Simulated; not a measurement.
# Field-gradient calculation, with input and output: BeSe

The run: field-gradient calculation of BeSe (F-43m, 2 atoms in the cell). Method and program: DFT, PBE, PAW with the program's default frozen-core files, scalar-relativistic, no spin polarisation.

The structure derives from an entry of the Crystallography Open Database. Its volume is 0.96 times that of the source entry. It belongs to a series of runs on one base structure; here: volume scaled by 0.96, PAW files. Figures and captions count atoms from 1; the log counts them from 0 in places.

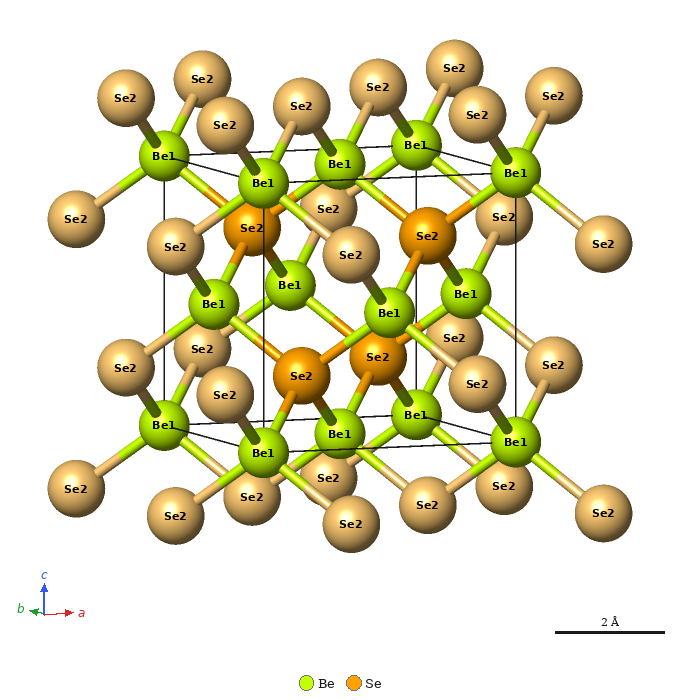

The structure (ball-and-stick view of the cell 4 times as large as that of the calculation, set on its symmetry axes, seen slightly off an axis; neighbours outside the cell are drawn fainter; atoms are numbered from 1 in the order of the input).

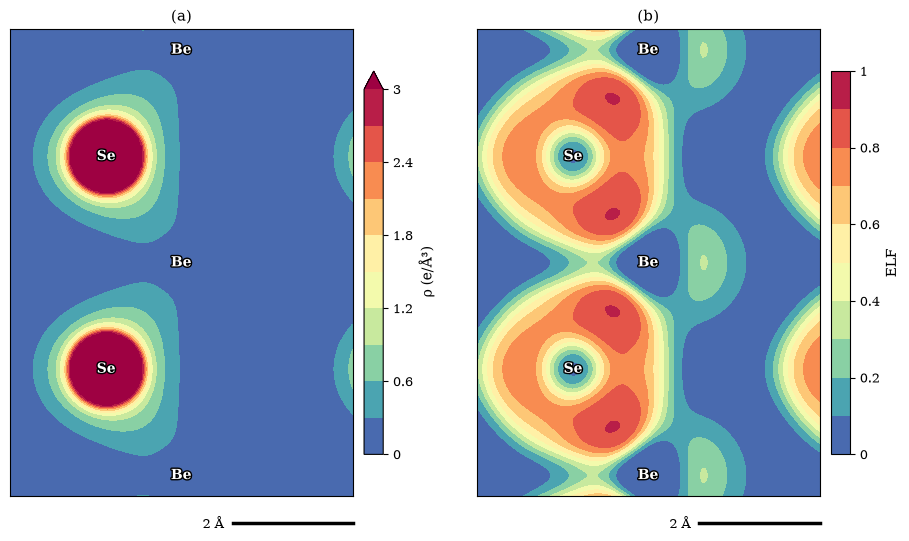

(a) valence charge density (pseudo); (b) electron localisation function on the (101) plane of the conventional cell. Atoms in the plane: Be and Se. Be–Se (2.17 Å): the density is about 0.66 e/Å³ at the midpoint; the ELF peaks at about 0.90 between the atoms, which marks a polar covalent bond. Away from the nuclei the density in this plane falls to 0.02 e/Å³ at its lowest. In a PAW calculation such maps are meaningful between the atoms, not at the nuclei.

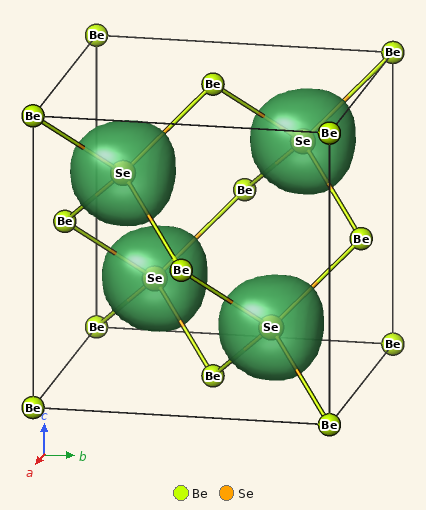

Isosurface of the valence charge density (pseudo) at 0.8 e/Å³ (green), seen slightly off an axis. Sticks mark near contacts. The outline is the cell set on symmetry axes. At this value the density breaks into separate islands; it holds about 65 % of the electrons treated as valence. It is pinched off along the Be–Se (2.17 Å) contacts. On the grid the lowest density along these lines, outside the cores, is 0.43 e/Å³ (Be–Se, 2.17 Å).

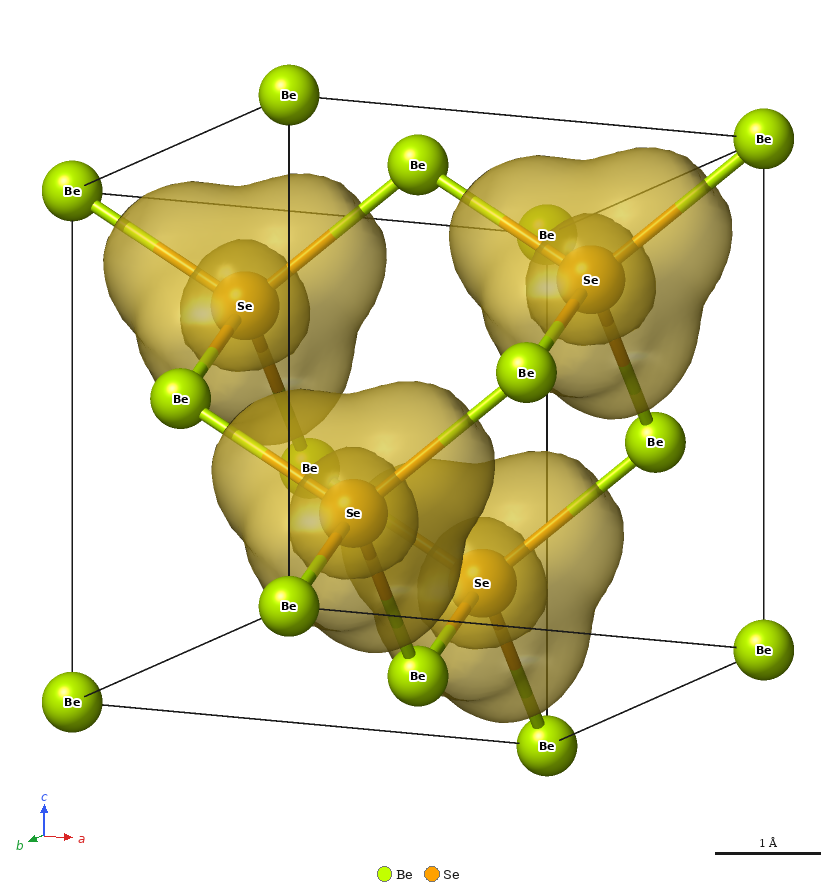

Isosurface of the ELF at 0.7 (yellow), seen at an oblique angle. Only the valence region is drawn (cores and ρ < 0.01 e/Å³ removed). Sticks mark near contacts. The outline is the cell set on symmetry axes.

The input that produced these results follows, with the program's output.

## The input
```yaml
crystal:
  lattice:
    - [0.0, 2.5007390434, 2.5007390434]
    - [2.5007390434, 0.0, 2.5007390434]
    - [2.5007390434, 2.5007390434, 0.0]
  atoms:
    - { symbol: Be, position: [0.0, 0.0, 0.0] }
    - { symbol: Se, position: [0.75, 0.75, 0.75] }
kpoints:
  mp_grid: { grid: [10, 10, 10] }
scf:
  occupations: { method: fermi_dirac, width: 0.03 }
hamiltonian:
  xc: pbe
  pseudopotentials: { kind: paw }
output:
  forces: true
  stress: true
  eigenvalues: true
  efg: { contact_densities: true }
  write_density: true
  write_potential: true
  elf: true
  volumetric_format: npy
```

Launch command:
```bash
dft run input.yaml --threads 1 --pin off --max-ram 3072MiB --backend cpu --events-out ev --progress --plain --runs-dir out
```

## Output
```
Engine: dft, x86_64-unknown-linux-gnu
Pseudopotentials: kind: paw
Pseudopotential: Be, paw, valence charge 2, recommended cutoff 420 eV (normal), Be.paw
Pseudopotential: Se, paw, valence charge 16, recommended cutoff 420 eV (normal), Se.paw
Functional definition: PBE
  parameter kappa = 0.804
  parameter beta = 0.06672455060314922
  exchange = pbe_x(kappa = kappa, mu = beta*pi^2/3)
  correlation = pbe_c(beta = beta)
Crystal: 2 atoms, lattice volume = 31.278 Å³
Basis set: ecut = 420 eV, 609 PW (Γ), exchange–correlation on 48×48×48 points (8 copies of the dense FFT grid, shifted against one another)
Bands: 13, of which v1, the nominal top of the filled ones, is band 9 counted from 1 (8 counted from 0)
Symmetry: 24 space group operations
Space group: F-43m (ITA 216), of the structure as read, at distance tolerance 3.2e-5 Å
k-points: 47 of 1000 (time reversal used)
Non-local potential: Be, projectors of the file, l = 0: 2, l = 1: 2, l = 2: 1
Non-local potential: Se, projectors of the file, l = 0: 2, l = 1: 2, l = 2: 3, l = 3: 1
PAW form: soft (Blöchl's): semilocal exchange-correlation on the pseudo side does not see the compensation charge
PAW one-centre angular grid: Be, 110 points (default); XC on 64 Gauss nodes
PAW one-centre angular grid: Se, 590 points (default); XC on 64 Gauss nodes
Initial density: superposition of atomic densities (neutral atoms: chi_scale 0, normalization atom), corrected by the library's trained network
Initial wavefunctions: pseudopotential atomic-orbital guess
Functional: x = pbe(κ = 0.804, μ = 0.2195149727645171), c = pbe(β = 0.06672455060314922)
SCF iter   1: F=—  HF=-5563.343813 eV  |F-HF|=—  |Δ(HF+E_count)|=         —  Δρ=6.83e-4  dr2=1.62e-4  ethr=1.77e-3  ⟨swp⟩=6.0  Hψ=3759  notcnv=0
preconditioner: auto → none  [insulator: Δε(μ)=2.434 eV  Ē_g=12.675 eV  σ=0.030 eV  W_gap=1.00  n_scr=8 (ndim 8)  ℏωp=18.8 eV  f_vac=0.006  D(μ)=0.00/eV (n_scr^D=0)  ε∞_Penn≈3.2]
SCF iter   2: F=—  HF=-5563.343746 eV  |F-HF|=—  |Δ(HF+E_count)|=   6.74e-5  Δρ=4.54e-4  dr2=7.40e-5  ethr=8.98e-7  ⟨swp⟩=2.8  Hψ=1397  notcnv=0
SCF iter   3: F=—  HF=-5563.343770 eV  |F-HF|=—  |Δ(HF+E_count)|=   2.46e-5  Δρ=1.49e-4  dr2=3.74e-6  ethr=4.11e-7  ⟨swp⟩=3.0  Hψ=1034  notcnv=0
SCF iter   4: F=—  HF=-5563.343780 eV  |F-HF|=—  |Δ(HF+E_count)|=   9.69e-6  Δρ=5.81e-5  dr2=8.93e-7  ethr=2.08e-8  ⟨swp⟩=2.0  Hψ=799  notcnv=0
SCF iter   5: F=—  HF=-5563.343781 eV  |F-HF|=—  |Δ(HF+E_count)|=   7.94e-7  Δρ=1.88e-5  dr2=1.30e-7  ethr=4.96e-9  ⟨swp⟩=2.0  Hψ=757  notcnv=0
SCF iter   6: F=-5563.343781 eV  HF=-5563.343781 eV  |F-HF|=9.48e-10  |Δ(HF+E_count)|=   1.06e-8  Δρ=2.25e-6  dr2=1.93e-9  ethr=5.56e-10  ⟨swp⟩=8.0  Hψ=3877  notcnv=0
SCF 1 converged in 6 iterations: F = -5563.343781 eV  dr2 = 1.93e-9
  greatest PAW one-centre occupation: 1.000 electrons in one spin orbital (limit 2), on the Se atom at site 1 (counted from 0), in its partial waves of l = 2
SCF converged after 6 iterations
Free energy (F): -5563.343781 eV
Harris-Foulkes:  -5563.343781 eV  (|F-HF|=9.48e-10)
Internal energy: -5563.343781 eV  (E = F + TS)
E sigma→0 (E₀):  -5563.343781 eV
Fermi energy:    9.346708 eV
--- Per-component energies (eV) ---
  E_band       = -366.643646
  E_kinetic    = 141.968798
  E_local      = -2441.117524  (includes V_loc(G=0)·N_el)
  E_nonlocal   = -591.953051
  E_hartree    = 1213.042421
  E_xc         = -125.238001
  E_vxc        = -120.702024  (∫ρ·V_xc dr)
  E_paw        = -1970.140240  (= ΣΔE_a)
  E_vpaw       = 219.077784  (= ΣTr[D̂ρ^β])
  E_aug_tail   = -0.000613  (compensation charges beyond the density's cutoff)
  E_ewald      = -1789.905572
  E_smearing   = -0.000000  (= −TS)
  E_closure    = 0.000000  (closes the sum)
  Σ components = -5563.343781   (vs F -5563.343781, Δ=0.00e0)
--- Forces (eV/Å), atoms counted from 1 ---
  atom   1  Be    -0.00000000     0.00000000    -0.00000000
  atom   2  Se     0.00000000     0.00000000     0.00000000
  max |Σ_I F_I| component: 4.37e-16 eV/Å
--- Stress (GPa, compression-positive) ---
        9.551107       0.000000      -0.000000
       -0.000000       9.551107       0.000000
        0.000000       0.000000       9.551107
  P = ⅓ Tr σ = 9.5511 GPa (95.511 kbar)
--- PAW observables at the nuclei: V_zz in 10²¹ V/m², potentials from the cell's mean, atoms counted from 1 ---
  atom   1  Be V_zz =    +0.000000   η = 0.0000   by run symmetry: forbidden
            electrostatic potential = -243.143518 V   contact ρ = 238.637801 e/Å³
  atom   2  Se V_zz =    +0.000000   η = 0.0000   by run symmetry: forbidden
            electrostatic potential = -4710.356425 V   contact ρ = 262864.306439 e/Å³
--- Band table (eV; the first three rows and the last of 47) ---
  k-point 0: bands = ["-38.7004", "-38.7004", "-38.7004", "-38.6922", "-38.6922", "-6.2510", "8.1280", "8.1280", "8.1280", "13.1274", "13.1274", "13.1274", "13.1417"]
  k-point 1: bands = ["-38.7003", "-38.7002", "-38.7002", "-38.6922", "-38.6922", "-6.1392", "7.1389", "7.9654", "7.9654", "12.9875", "13.3918", "13.3918", "14.2979"]
  k-point 2: bands = ["-38.7001", "-38.6999", "-38.6999", "-38.6921", "-38.6921", "-5.8207", "5.3250", "7.6064", "7.6064", "12.9203", "13.9144", "13.9144", "16.1889"]
  k-point 46: bands = ["-38.6998", "-38.6989", "-38.6979", "-38.6925", "-38.6915", "-4.1026", "3.1969", "4.0744", "4.4747", "13.4971", "14.7846", "16.5278", "17.4480"]
```

## File rho_z.tsv
```
# z_ang	rho[e/angstrom^3]
# format = dft-planar-average/11
# lattice	0.000000000	2.500739043	2.500739043
# lattice	2.500739043	0.000000000	2.500739043
# lattice	2.500739043	2.500739043	0.000000000
# sites	2
# site	4	0.000000000	0.000000000	0.000000000
# site	34	3.751108565	3.751108565	3.751108565
0.000000	3.236330e-1
0.147357	2.564483e-1
0.294715	2.077830e-1
0.442072	1.707184e-1
0.589430	1.448144e-1
0.736787	1.286890e-1
0.884145	1.208773e-1
1.031502	1.213615e-1
1.178860	1.296248e-1
1.326217	1.463743e-1
1.473575	1.721137e-1
1.620932	2.070124e-1
1.768290	2.593069e-1
1.915647	3.514286e-1
2.063004	5.225217e-1
2.210362	8.201007e-1
2.357719	1.246103e0
2.505077	1.672112e0
2.652434	1.867026e0
2.799792	1.705262e0
2.947149	1.306701e0
3.094507	8.979308e-1
3.241864	6.053691e-1
3.389222	4.284353e-1
```

## File v_z.tsv
```
# z_ang	v_es[eV]	v_tot[eV]
# format = dft-planar-average/11
# xc	pbe
# density_cutoff_ev	1680
# datasets	Be=:simpson_from_first_knot:soft	Se=:simpson_from_first_knot:soft
# lattice	0.000000000	2.500739043	2.500739043
# lattice	2.500739043	0.000000000	2.500739043
# lattice	2.500739043	2.500739043	0.000000000
# sites	2
# site	4	0.000000000	0.000000000	0.000000000
# site	34	3.751108565	3.751108565	3.751108565
0.000000	8.622902e-1	-1.003091e1
0.147357	2.354058e0	-7.916545e0
0.294715	4.176305e0	-5.365087e0
0.442072	5.908899e0	-2.904229e0
0.589430	7.472358e0	-7.828441e-1
0.736787	8.831931e0	9.532709e-1
0.884145	9.814767e0	2.200973e0
1.031502	1.037806e1	2.889423e0
1.178860	1.061559e1	3.095977e0
1.326217	1.051402e1	2.809234e0
1.473575	9.933332e0	1.882497e0
1.620932	8.821437e0	3.112273e-1
1.768290	7.489040e0	-1.552216e0
1.915647	6.334379e0	-3.292702e0
2.063004	5.495192e0	-4.762236e0
2.210362	4.884717e0	-6.025134e0
2.357719	4.374819e0	-7.127089e0
2.505077	3.887521e0	-8.073884e0
2.652434	3.344405e0	-8.896867e0
2.799792	2.594635e0	-9.713840e0
2.947149	1.671798e0	-1.054838e1
3.094507	7.903725e-1	-1.125067e1
3.241864	1.825877e-1	-1.158650e1
3.389222	1.244386e-1	-1.126685e1
```

## Results in brief

| quantity | value |
| --- | --- |
| outcome | converged |
| space group (tolerance 0.01 Å) | F-43m (216) |
| electrons treated | 18 |
| free energy | −5563.3438 eV |
| Fermi energy | 9.347 eV |
| gap on the k-point mesh | 2.44 eV |
| pressure | 9.55 GPa |
| field gradient V_zz (10²¹ V/m²) | zero at all sites |
| largest force (length of the vector) | under 0.001 eV/Å |
| hardware | 1 thread of Intel Xeon (Sapphire Rapids), 64 GiB of memory available, shared host |
| wall time | 3 s |
| peak memory | 0.39 GiB |

The cell is under a pressure of 9.6 GPa at this level, so it is not at its volume of zero pressure.
